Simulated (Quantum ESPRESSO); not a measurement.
**PdTe: 7 runs along one coordinate**

System: PdTe (P6₃/mmc, 4 atoms in the cell).
Method: Kohn-Sham DFT of a periodic cell, SCAN with rVV10, SG15 PBE 1.2, no spin polarisation (Quantum ESPRESSO 7.5).

The 7 runs differ only in the geometry, by an even scaling of the cell at fixed fractional positions. The structure derives from an entry of the Crystallography Open Database.

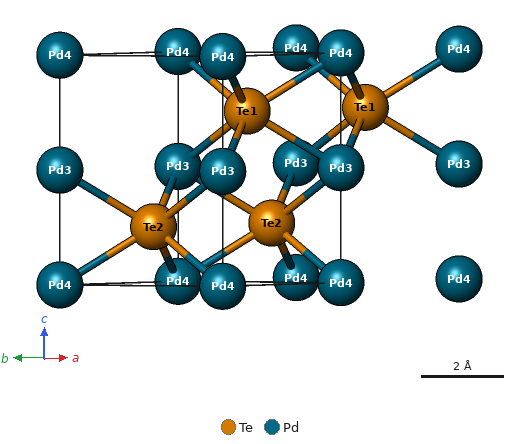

Figure 1. The structure of run 4 (ball-and-stick view of the cell of the calculation, repeated 2 × 1 × 1, seen at an oblique angle; atoms are numbered from 1 in the order of the input).

## Input of run 4
```
&CONTROL
  calculation = 'scf'
  prefix = 'pwscf'
  outdir = './tmp'
  pseudo_dir = './pseudo'
  tprnfor = .true.
  tstress = .true.
  disk_io = 'nowf'
/
&SYSTEM
  ibrav = 0
  nat = 4
  ntyp = 2
  ecutwfc = 70
  nbnd = 45
  input_dft = 'XC-000I-000I-000I-000I-263L-267L-vv10'
  occupations = 'smearing'
  smearing = 'fd'
  degauss = 0.00367493
  nosym = .true.
  nr1 = 48
  nr2 = 48
  nr3 = 60
/
&ELECTRONS
  conv_thr = 1d-08
  electron_maxstep = 120
  mixing_beta = 0.5
/
ATOMIC_SPECIES
Te   127.6000 Te_ONCV_PBE-1.2.upf
Pd   106.4200 Pd_ONCV_PBE-1.2.upf
CELL_PARAMETERS angstrom
   4.1521000000    0.0000000000    0.0000000000
  -2.0760500000    3.5958240791    0.0000000000
   0.0000000000    0.0000000000    5.6719000000
ATOMIC_POSITIONS crystal
Te     0.6666666667    0.3333333333    0.7500000000
Te     0.3333333333    0.6666666667    0.2500000000
Pd     0.0000000000    0.0000000000    0.5000000000
Pd     0.0000000000    0.0000000000    0.0000000000
K_POINTS automatic
3 3 2 0 0 0
```

Command:
```bash
OMP_NUM_THREADS=1 mpirun -n 2 pw.x -in pw.in > pw.out
```

Lattice vectors (Å) and fractional positions of run 4:
```
   4.152100    0.000000    0.000000
  -2.076050    3.595824    0.000000
   0.000000    0.000000    5.671900
Te  0.666667  0.333333  0.750000
Te  0.333333  0.666667  0.250000
Pd  0.000000  0.000000  0.500000
Pd  0.000000  0.000000  0.000000
```

Run 6 differs from it as follows:
```diff
-   4.1521000000    0.0000000000    0.0000000000
-  -2.0760500000    3.5958240791    0.0000000000
-   0.0000000000    0.0000000000    5.6719000000
+   4.2067391606    0.0000000000    0.0000000000
+  -2.1033695803    3.6431429802    0.0000000000
+   0.0000000000    0.0000000000    5.7465388225
```

## Results, with one run withheld

| run | volume per atom (Å³) | free energy per atom, from the lowest run given (meV) | pressure (GPa) |
| --- | --- | --- | --- |
| 1 | 19.900 | 21.24 | 6.74 |
| 2 | 20.324 | 7.17 | 3.86 |
| 3 | 20.747 | 0.34 | 1.27 |
| 4 | 21.171 | 0.00 | −1.06 |
| 5 | 21.594 | 5.47 | −3.13 |
| 6 | 22.018 | ? | ? |
| 7 | 22.441 | 31.32 | −6.58 |

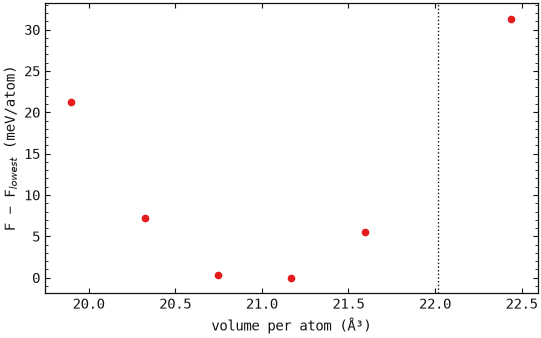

Figure 2. Free energy per atom of the runs given; the dotted line marks run 6.

Fit the runs given and predict run 6.

A cubic polynomial in V^(−2/3) (the Birch–Murnaghan form), fitted to the 6 runs given, misses them by at most 0.01 meV per atom. With x = V^(−2/3) − 0.13137 Å⁻², it reads F = −0.58676 − 173.9 x + 9.7124e+05 x² + 2.1785e+06 x³ (meV per atom). At run 6 it gives 16.09 meV per atom, and the run itself gives 16.13. The slope of the fit gives a pressure −dF/dV of −4.93 GPa there, and the run prints −4.96 GPa. The fit has its minimum at 20.980 Å³ per atom, where V d²F/dV² gives 114 GPa. Cell shape and fractional positions are held, so this is the stiffness under even scaling; the relaxed bulk modulus wasn't computed.

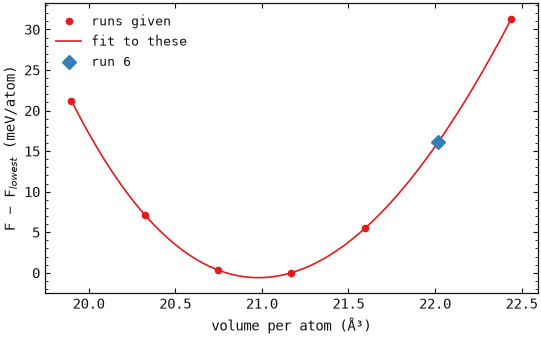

Figure 3. The fit and the withheld run.

## Some lines of the output (run 6)
```
[...]
     total energy              =    -854.78166771 Ry
     total energy              =    -854.78174098 Ry
     total energy              =    -854.78169433 Ry
     total energy              =    -854.78178107 Ry
     total energy              =    -854.78178797 Ry
     total energy              =    -854.78178868 Ry
     total energy              =    -854.78178958 Ry
     total energy              =    -854.78178961 Ry
     total energy              =    -854.78178963 Ry
     the Fermi energy is    14.5430 ev
!    total energy              =    -854.78178963 Ry
     The total energy is F=E-TS. E is the sum of the following terms:
     Computing stress (Cartesian axis) and pressure
          total   stress  (Ry/bohr**3)                   (kbar)     P=      -49.64
```

Notes: Further notes kept with the run: potentials made for another functional. Notes on the run: SCF correction compared to forces is large. Points of doubt noted for this run: coarse mesh; potentials made for another functional. The k-point mesh may be coarse for a cell of this size, so the results may not be converged.

Cost: 7 timed runs behind this (inputs of 4 atoms) took 2 to 2.2 min of wall time each (median 2.1 min), on 2 MPI ranks of Arm Neoverse V1. The hosts were shared with other jobs, which can slow a run.
